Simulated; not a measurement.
Consider YZn.

```xyz
2
Lattice="3.5209 0.0000 0.0000 0.0000 3.5209 0.0000 0.0000 0.0000 3.5209" Properties=species:S:1:pos:R:3 pbc="T T T"
Y     1.7605    1.7605    1.7605
Zn    0.0000    0.0000    0.0000
```

Space group Pm-3m; computed without spin polarisation.

These are results of an electronic-structure code, DFT PBEsol, scalar-relativistic, plane waves, PAW, not measurements.

Predict the valence pseudo-density and electron localisation function between the atoms.

Answer. Y–Zn (3.05 Å): ρ at the midpoint is about 0.15 e/Å³; the ELF is about 0.20 at the midpoint (no localised pair shows between them).

Does the calculation make it a metal, or give it a gap?

Answer. It has no gap at the Fermi level in this calculation.

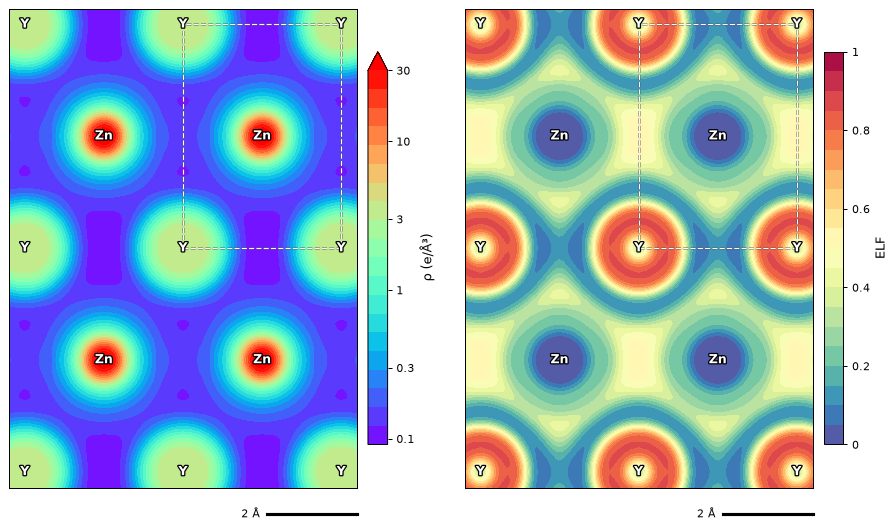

Computed valence pseudo-density and electron localisation function on the (101) plane of the conventional cell, in this order. 

The PBEsol cell relaxation behind this (2 atoms in its input) took 7.9 s of wall time on one thread of Intel Xeon 6975P-C (Granite Rapids), with a peak memory of 0.42 GiB. The host was shared, and the program was a development build.
